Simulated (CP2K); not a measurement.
**Energy of TiPd along an even scaling of the cell**

System: TiPd (P4/mmm, 2 atoms in the cell).
Method: Kohn-Sham DFT of a periodic cell, PBEsol, GTH-PBE with UZH-TZVP basis, no spin polarisation (CP2K 2026.2).

The 6 runs differ only in the geometry, by an even scaling of the cell at fixed fractional positions. The structure derives from a Materials Project entry.

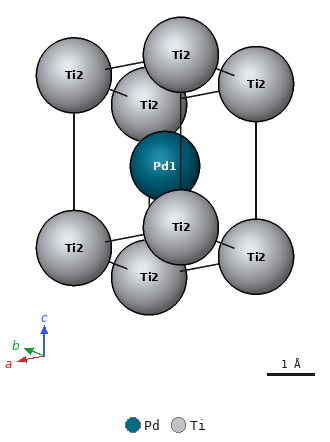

Figure 1. The structure of run 4 (spheres-only view of the cell of the calculation, seen at an oblique angle; atoms are numbered from 1 in the order of the input). An atom can appear more than once, as a periodic image.

## Input of run 4
```
&GLOBAL
  PROJECT tipd_eos
  RUN_TYPE ENERGY_FORCE
  PRINT_LEVEL LOW
&END GLOBAL
&FORCE_EVAL
  METHOD QS
  STRESS_TENSOR ANALYTICAL
  &DFT
    BASIS_SET_FILE_NAME BASIS_MOLOPT_UZH
    POTENTIAL_FILE_NAME POTENTIAL_UZH
    WFN_RESTART_FILE_NAME previous-RESTART.kp
    &MGRID
      CUTOFF 500
      REL_CUTOFF 60
      NGRIDS 4
    &END MGRID
    &QS
      METHOD GPW
      EPS_DEFAULT 1.0E-10
    &END QS
    &KPOINTS
      SCHEME MONKHORST-PACK 9 9 7
      GAMMA_CENTERED T
      SYMMETRY T
      SYMMETRY_BACKEND SPGLIB
    &END KPOINTS
    &SCF
      SCF_GUESS RESTART
      EPS_SCF 1.0E-6
      MAX_SCF 100
      ADDED_MOS 16
      CHOLESKY OFF
      EPS_EIGVAL 1.0E-7
      &DIAGONALIZATION ON
        ALGORITHM STANDARD
      &END DIAGONALIZATION
      &MIXING ON
        METHOD BROYDEN_MIXING
        ALPHA 0.4
        BETA 1.5
        NBUFFER 8
      &END MIXING
      &SMEAR ON
        METHOD FERMI_DIRAC
        ELECTRONIC_TEMPERATURE [K] 580.226
      &END SMEAR
    &END SCF
    &XC
      &XC_FUNCTIONAL
        &GGA_X_PBE_SOL
        &END GGA_X_PBE_SOL
        &GGA_C_PBE_SOL
        &END GGA_C_PBE_SOL
      &END XC_FUNCTIONAL
    &END XC
    &PRINT
      &KPOINTS ON
      &END KPOINTS
      &MULLIKEN ON
      &END MULLIKEN
      &MO ON
        ENERGIES T
        OCCUPATION_NUMBERS T
        &EACH
          QS_SCF 0
        &END EACH
        ADD_LAST NUMERIC
      &END MO
    &END PRINT
  &END DFT
  &SUBSYS
    &CELL
      A 2.8333500405 0.0000000000 0.0000000000
      B 0.0000000000 2.8333500405 0.0000000000
      C 0.0000000000 0.0000000000 3.8913660738
      PERIODIC XYZ
    &END CELL
    &COORD
      SCALED
      Pd  0.5000000000 0.5000000000 0.5000000000
      Ti  0.0000000000 0.0000000000 0.0000000000
    &END COORD
    &KIND Pd
      BASIS_SET TZVP-MOLOPT-PBE-GTH-q18
      POTENTIAL GTH-PBE-q18
    &END KIND
    &KIND Ti
      BASIS_SET TZVP-MOLOPT-PBE-GTH-q12
      POTENTIAL GTH-PBE-q12
    &END KIND
    &PRINT
      &ATOMIC_COORDINATES ON
      &END ATOMIC_COORDINATES
      &CELL ON
      &END CELL
    &END PRINT
  &END SUBSYS
  &PRINT
    &FORCES ON
    &END FORCES
    &STRESS_TENSOR ON
    &END STRESS_TENSOR
  &END PRINT
&END FORCE_EVAL
```

Command:
```bash
OMP_NUM_THREADS=1 cp2k.psmp -i tipd_eos.inp -o tipd_eos.out
```

Run 5 differs from it as follows:
```diff
-      A 2.8333500405 0.0000000000 0.0000000000
-      B 0.0000000000 2.8333500405 0.0000000000
-      C 0.0000000000 0.0000000000 3.8913660738
+      A 2.8517489329 0.0000000000 0.0000000000
+      B 0.0000000000 2.8517489329 0.0000000000
+      C 0.0000000000 0.0000000000 3.9166353927
```

## Results, with one run withheld

```tsv
run	volume per atom (Å³)	free energy per atom, from the lowest run given (meV)	pressure (GPa)
1	14.395	15.89	8.39
2	14.701	4.05	4.08
3	15.007	0.00	0.23
4	15.620	12.02	−6.27
5	15.926	?	?
6	16.232	46.26	−11.44
```

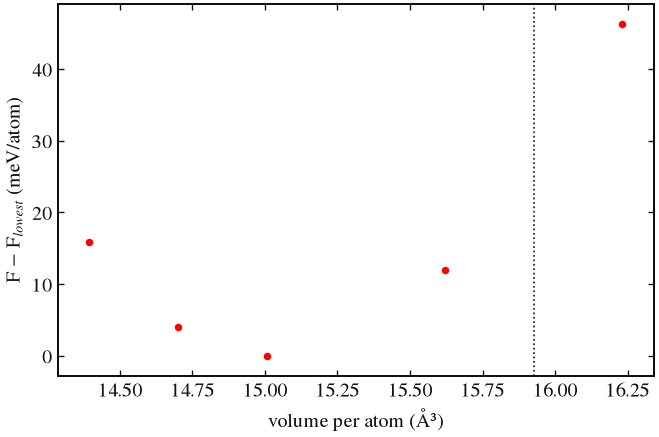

Figure 2. Free energy per atom of the runs given; the dotted line marks run 5.

Fit the runs given and predict run 5.

A cubic polynomial in V^(−2/3) (the Birch–Murnaghan form), fitted to the 5 runs given, misses them by under 0.01 meV per atom. With x = V^(−2/3) − 0.16320 Å⁻², it reads F = 0.69923 − 1406.4 x + 6.8919e+05 x² + 1.2063e+06 x³ (meV per atom). At run 5 it gives 26.67 meV per atom, and the run itself gives 26.68. The slope of the fit gives a pressure −dF/dV of −9.01 GPa there, and the run prints −9.01 GPa. The fit has its minimum at 15.027 Å³ per atom, where V d²F/dV² gives 177 GPa. Cell shape and fractional positions are held, so this is the stiffness under even scaling; the relaxed bulk modulus wasn't computed.

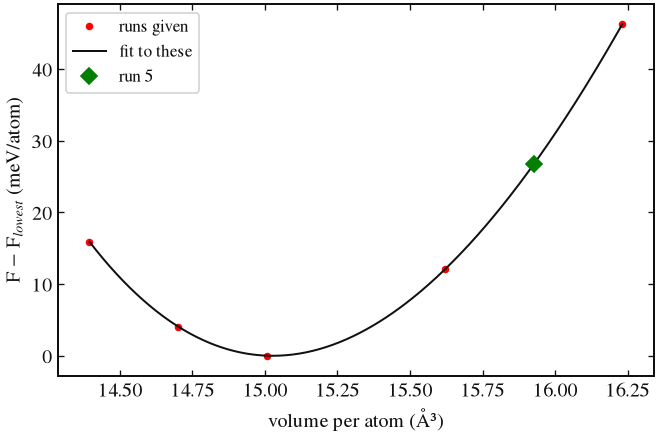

Figure 3. The fit and the withheld run.

## Some lines of the output (run 5)
```
[...]
 CELL| Volume [angstrom^3]:                                            31.851928
 CELL_REF| Volume [angstrom^3]:                                        31.851928
                        Smear method:                                FERMI_DIRAC
  Step     Update method      Time    Convergence         Total energy    Change
  Fermi energy:                                                 0.48325156129561
  Total energy:                                              -184.52729863190555
  Total energy (extrapolated to T->0):                       -184.52694889028257
 MO| E(Fermi):            0.483252 a.u.         13.149944 eV
```

Cost: 6 timed runs behind this (PBEsol single point; inputs of 2 atoms) took 85 s to 2.2 min of wall time each (median 1.7 min), on one thread of Arm Neoverse V2. The hosts were shared with other jobs, which can slow a run.
